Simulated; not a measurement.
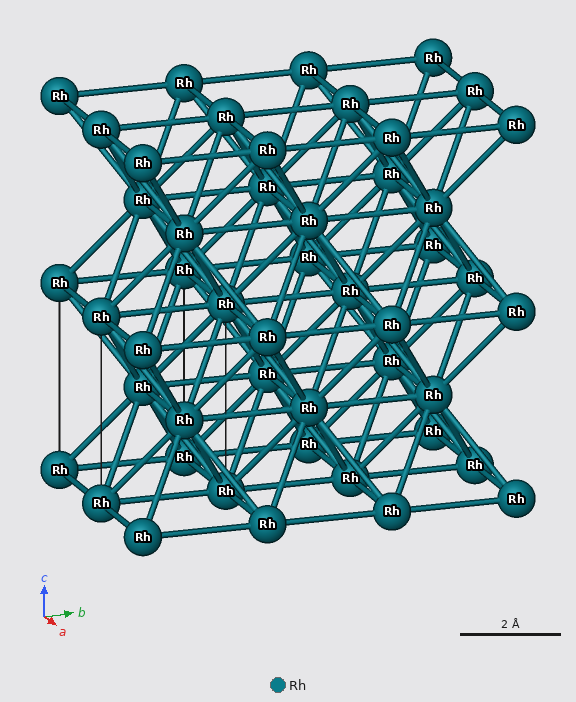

**Figure 1.** The structure (ball-and-stick view of the reduced cell, repeated 2 × 3 × 2, seen slightly off an axis). Near neighbours in the crystal (not all of them lie inside the picture): Rh has 12 Rh at 2.69 to 2.76 Å.

**Run report: Rh (charge −6), single-point calculation**

System: Rh (I4/mmm, 2 atoms in the cell, total charge −6).
Method: DFT, r2SCAN, plane waves, PAW, no spin polarisation.

The structure derives from a Materials Project entry. Some settings of this run were made unusual or wrong on purpose.

Input file:
```yaml
crystal:
  lattice:
    - [3.9072701548, 0.0, 0.0]
    - [0.0, 3.9072701548, 0.0]
    - [-1.9536350774, 0.0, 1.8527545278]
  atoms:
    - { symbol: Rh, position: [0.0, 0.0, 0.0] }
    - { symbol: Rh, position: [0.5, 0.5, 0.0] }
basis:
  ecutwfc: 500
kpoints:
  mp_grid: { grid: [9, 9, 18] }
hamiltonian:
  xc: r2scan
scf:
  occupations: { method: gaussian, width: 0.1 }
  max_iter: 60
output:
  forces: true
  eigenvalues: true
  stress: true
total_charge: -6
```

Launched with:
```bash
dft run input.yaml --threads 8 --pin off --max-ram 20480MiB --backend cpu --events-out ev --progress --plain --runs-dir out
```

Output:
```
Engine: dft, x86_64-unknown-linux-gnu
Pseudopotentials: kind: paw
Pseudopotential: Rh, paw, valence charge 17, recommended cutoff 500 eV (meta_gga), Rh.paw
Functional definition: r2SCAN
  parameter k0 = 0.174
  parameter k1 = 0.065
  parameter a1 = 4.9479
  exchange = r2scan_x(k0 = k0, k1 = k1, a1 = a1)
  correlation = r2scan_c
Crystal: 2 atoms, lattice volume = 28.286 Å³
Basis set: ecut = 500 eV, 695 PW (Γ), exchange–correlation on 120×120×80 points (64 copies of the dense FFT grid, shifted against one another)
Bands: 24, of which v1, the nominal top of the filled ones, is band 20 counted from 1 (19 counted from 0)
Symmetry: 16 space group operations
Space group: I4/mmm (ITA 139), of the structure as read, at distance tolerance 3.0e-5 Å
k-points: 250 of 1458
Non-local potential: Rh, projectors of the file, l = 0: 3, l = 1: 2, l = 2: 2, l = 3: 1
PAW form: soft (Blöchl's): semilocal exchange-correlation on the pseudo side does not see the compensation charge
PAW frozen core: Rh, regenerated for the run's functional (the file was generated under x = pbe(κ = 0.804, μ = 0.2195149727645171), c = pbe(β = 0.06672455060314922))
PAW one-centre angular grid: Rh, 590 points (default); XC on 160 Gauss nodes
Initial density: superposition of atomic densities (neutral atoms scaled as one to the charged cell's electrons: chi_scale 0, normalization atom), corrected by the library's trained network
Initial wavefunctions: pseudopotential atomic-orbital guess
Functional: x = r2scan, c = r2scan; τ floored in thin density (d = 2e-4 eV/Å³)
SCF iter   1: F=—  HF=-12731.647058 eV  |F-HF|=—  |Δ(HF+E_count)|=         —  Δρ=7.78e-1  dr2=1.44e2  dr2_τ=3.92e0  ethr=1.77e-3  ⟨swp⟩=5.6  Hψ=27621  notcnv=0
preconditioner: auto → Kerker (q_TF=auto, 2.891 Å⁻¹)  [metal: Δε(μ)=0.044 eV  Ē_g=13.179 eV  σ=0.100 eV  W_gap=0.24  n_scr=14 (ndim 8)  ℏωp=34.2 eV  f_vac=0.000  D(μ)=0.40/eV (n_scr^D=0)]
SCF iter   2: F=—  HF=-12684.096205 eV  |F-HF|=—  |Δ(HF+E_count)|=    4.76e1  Δρ=2.39e-1  dr2=1.43e1  dr2_τ=1.56e0  ethr=1.77e-3  ⟨swp⟩=4.1  Hψ=21288  notcnv=0  defer=2
SCF iter   3: F=—  HF=-12684.097423 eV  |F-HF|=—  |Δ(HF+E_count)|=   1.22e-3  Δρ=4.48e-2  dr2=2.11e-1  dr2_τ=6.32e-2  ethr=1.77e-3  ⟨swp⟩=3.9  Hψ=17437  notcnv=0  defer=6
SCF iter   4: F=—  HF=-12685.296879 eV  |F-HF|=—  |Δ(HF+E_count)|=    1.20e0  Δρ=1.06e-2  dr2=2.10e-2  dr2_τ=1.28e-2  ethr=5.28e-4  ⟨swp⟩=2.9  Hψ=13702  notcnv=0  defer=2
SCF iter   5: F=—  HF=-12685.308474 eV  |F-HF|=—  |Δ(HF+E_count)|=   1.16e-2  Δρ=3.24e-3  dr2=1.78e-3  dr2_τ=8.74e-5  ethr=5.25e-5  ⟨swp⟩=2.1  Hψ=9696  notcnv=0  defer=2
SCF iter   6: F=—  HF=-12685.309858 eV  |F-HF|=—  |Δ(HF+E_count)|=   1.38e-3  Δρ=7.76e-4  dr2=1.51e-4  dr2_τ=1.01e-5  ethr=4.46e-6  ⟨swp⟩=2.1  Hψ=9361  notcnv=0  defer=2
SCF iter   7: F=—  HF=-12685.309871 eV  |F-HF|=—  |Δ(HF+E_count)|=   1.32e-5  Δρ=1.22e-4  dr2=4.13e-6  dr2_τ=4.62e-8  ethr=3.78e-7  ⟨swp⟩=2.0  Hψ=8540  notcnv=0  defer=2
SCF iter   8: F=—  HF=-12685.309867 eV  |F-HF|=—  |Δ(HF+E_count)|=   3.60e-6  Δρ=1.91e-5  dr2=4.82e-8  dr2_τ=7.13e-9  ethr=2.50e-10  ⟨swp⟩=5.1  Hψ=32244  notcnv=0
SCF iter   9: F=-12685.309867 eV  HF=-12685.309867 eV  |F-HF|=1.87e-10  |Δ(HF+E_count)|=   4.82e-8  Δρ=2.08e-6  dr2=9.56e-10  dr2_τ=1.19e-10  ethr=1.20e-10  ⟨swp⟩=2.0  Hψ=20257  notcnv=0
SCF 1 converged in 9 iterations: F = -12685.309867 eV  dr2 = 9.56e-10
  greatest PAW one-centre occupation: 1.013 electrons in one spin orbital (limit 2), on the Rh atom at site 1 (counted from 0), in its partial waves of l = 1
```

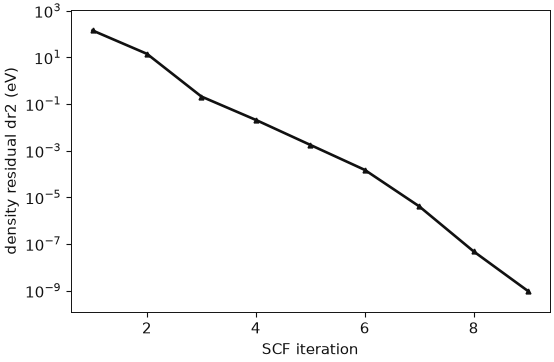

**Figure 2.** Convergence of the self-consistent field: density residual dr2 against the SCF iteration. The residual falls at every step.

```
SCF converged after 9 iterations
Free energy (F): -12685.309867 eV
Harris-Foulkes:  -12685.309867 eV  (|F-HF|=1.87e-10)
Internal energy: -12685.308183 eV  (E = F + TS)
E sigma→0 (E₀):  -12685.309025 eV
Entropy (-TS):   -0.001684 eV (-0.842 meV/atom)
Fermi energy:    29.724470 eV
--- Per-component energies (eV) ---
  E_band       = -29.182974
  E_kinetic    = 1325.196811
  E_local      = -3299.172917  (includes V_loc(G=0)·N_el)
  E_nonlocal   = 795.009362
  E_hartree    = 1225.861228
  E_xc         = -508.149028
  E_vxc        = -740.318478  (∫ρ·V_xc dr)
  E_paw        = -7253.222576  (= ΣΔE_a)
  E_vpaw       = -612.812665  (= ΣTr[D̂ρ^β])
  E_aug_tail   = 0.001475  (compensation charges beyond the density's cutoff)
  E_vtau       = 51.189168  (kinetic-family band-sum trace: ∫τ·v_τ [+ j·A + Jᵃ·Aᵃ] dr)
  E_ewald      = -4970.092620
  E_core_change = -0.739919  (= ΣΔE_core)
  E_smearing   = -0.001684  (= −TS)
  E_closure    = -0.000000  (closes the sum)
  E_deformation_potential = -172.054564  (in the stress; not in F)
  Σ components = -12685.309867   (vs F -12685.309867, Δ=0.00e0)
--- Forces (eV/Å), atoms counted from 1 ---
  atom   1  Rh    -0.00000000     0.00000000     0.00000000
  atom   2  Rh    -0.00000000    -0.00000000    -0.00000000
  max |Σ_I F_I| component: 1.49e-29 eV/Å
--- Stress (GPa, compression-positive) ---
       52.279418      -0.000000       0.000000
        0.000000      52.279407       0.000000
        0.000000       0.000000      56.635275
  P = ⅓ Tr σ = 53.7314 GPa (537.314 kbar)
--- Band table (eV; the first three rows and the last of 250) ---
  k-point 0: bands = ["-56.6284", "-56.4495", "-24.1454", "-23.6161", "-23.5309", "-23.2703", "-23.2703", "-23.2606", "11.0701", "14.3345", "15.5923", "19.0366", "19.0366", "19.6267", "21.3721", "22.1357", "22.5594", "23.6312", "23.9722", "24.5308", "33.2234", "33.4356", "34.0545", "35.6680"]
  k-point 1: bands = ["-56.6222", "-56.4495", "-24.1275", "-23.6185", "-23.5501", "-23.2904", "-23.2823", "-23.2823", "11.2601", "14.4874", "15.6984", "19.1281", "19.1281", "19.4427", "21.4313", "21.7353", "21.9792", "23.4141", "23.9733", "25.4400", "33.0710", "33.1488", "34.0337", "35.9958"]
  k-point 2: bands = ["-56.6043", "-56.4493", "-24.0756", "-23.6246", "-23.6050", "-23.3751", "-23.3166", "-23.3166", "11.8093", "14.9137", "16.0154", "18.9461", "19.4028", "19.4028", "20.4589", "21.5371", "21.6043", "22.8058", "23.9761", "26.9597", "32.4090", "32.8730", "33.9012", "36.9075"]
  k-point 249: bands = ["-56.5063", "-56.4860", "-23.9013", "-23.8510", "-23.6629", "-23.5887", "-23.4356", "-23.3964", "15.1976", "15.8547", "17.7820", "17.8588", "17.8792", "18.4035", "20.2105", "20.4398", "21.0348", "21.6172", "24.4767", "25.1903", "34.6177", "35.2483", "36.0540", "37.3190"]
```

What the run reported:

- outcome: converged
- space group (tolerance 0.01 Å): I4/mmm (139)
- electrons treated: 40
- free energy: −12685.3099 eV
- Fermi energy: 29.724 eV
- gap on the k-point mesh: none (metallic)
- pressure: 53.73 GPa
- largest force (length of the vector): under 0.001 eV/Å
- hardware: 8 threads of AMD EPYC (Zen 3), 189 GiB of memory available, shared host
- wall time: 9.1 s (CPU time 56 s)
- peak memory: 0.57 GiB

What went wrong:

This input holds a deliberate fault: a charge that the system can't hold (`total_charge`). So large a charge makes the cell unphysical, and its energy depends on the uniform background. The program still converged; that alone doesn't make its numbers results for the intended system.
